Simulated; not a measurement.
The coordinates of a crystal:

```
Ti Co
1.0
     6.70400    0.00000    0.00000
     0.00000    6.70400    0.00000
     0.00000    0.00000    6.70400
Ti Co
8 16
Cartesian
  3.3520 0.0000 3.3520
  1.6760 1.6760 1.6760
  3.3520 3.3520 0.0000
  1.6760 5.0280 5.0280
  0.0000 0.0000 0.0000
  5.0280 1.6760 5.0280
  0.0000 3.3520 3.3520
  5.0280 5.0280 1.6760
  0.8380 4.1900 0.8380
  0.8380 5.8660 2.5140
  2.5140 5.8660 0.8380
  2.5140 4.1900 2.5140
  0.8380 0.8380 4.1900
  0.8380 2.5140 5.8660
  2.5140 2.5140 4.1900
  2.5140 0.8380 5.8660
  4.1900 4.1900 4.1900
  4.1900 5.8660 5.8660
  5.8660 5.8660 4.1900
  5.8660 4.1900 5.8660
  4.1900 0.8380 0.8380
  4.1900 2.5140 2.5140
  5.8660 2.5140 0.8380
  5.8660 0.8380 2.5140
```

Describe what this structure looks like.

The material is TiCo$_{2}$. The atoms follow space group Fd-3m (No. 227); the Bravais lattice is face-centred cubic. This arrangement goes by the name cubic Laves phase (C15, MgCu₂ type). Content of the cell: 8 Ti, 16 Co (Z = 8). Ti is linked to twelve Co and four Ti (2.78 Å to Co, 2.90 Å to Ti). Each Co has six Ti and six Co (2.78 Å to Ti, 2.37 Å to Co). The bonds build a three-dimensional framework.

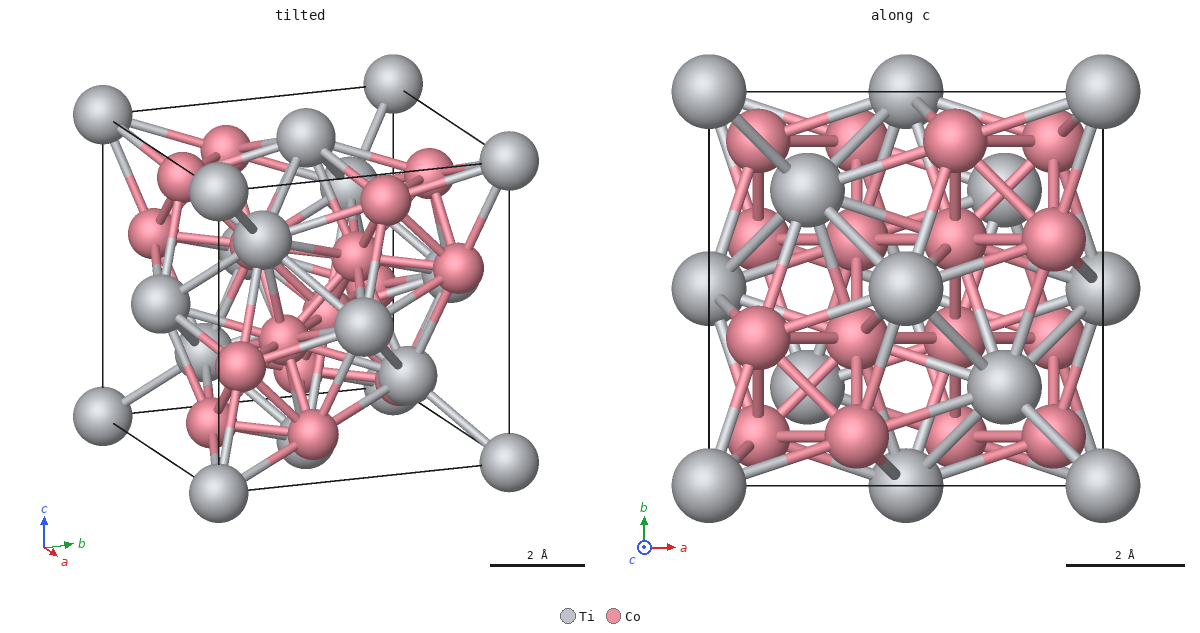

Ball-and-stick drawing of the structure, looking slightly off an axis and along the c axis. The box is the conventional unit cell; atoms on or close to its faces, edges and corners are drawn wherever they repeat. Colours: titanium light grey, cobalt pink.

Origin of the cell: a structure as deposited in the Crystallography Open Database. Earlier steps of the study, as a rule a relaxation of our own, may have changed the cell and positions, so they can lie some per cent off the listed ones. A calculation with the program used it as input.

Cost: a run of the r2SCAN single point behind this (6 atoms in its input) needed 5 min of wall time on one thread of Intel Xeon at 2.5 GHz (Skylake/Cascade Lake), with a peak memory of 0.83 GiB. Command: `dft run input.yaml --threads 1 --pin off --max-ram 2560MiB --backend cpu --events-out ev --progress --plain --runs-dir out`. The host was shared, so the time is rough. The program was a development build.
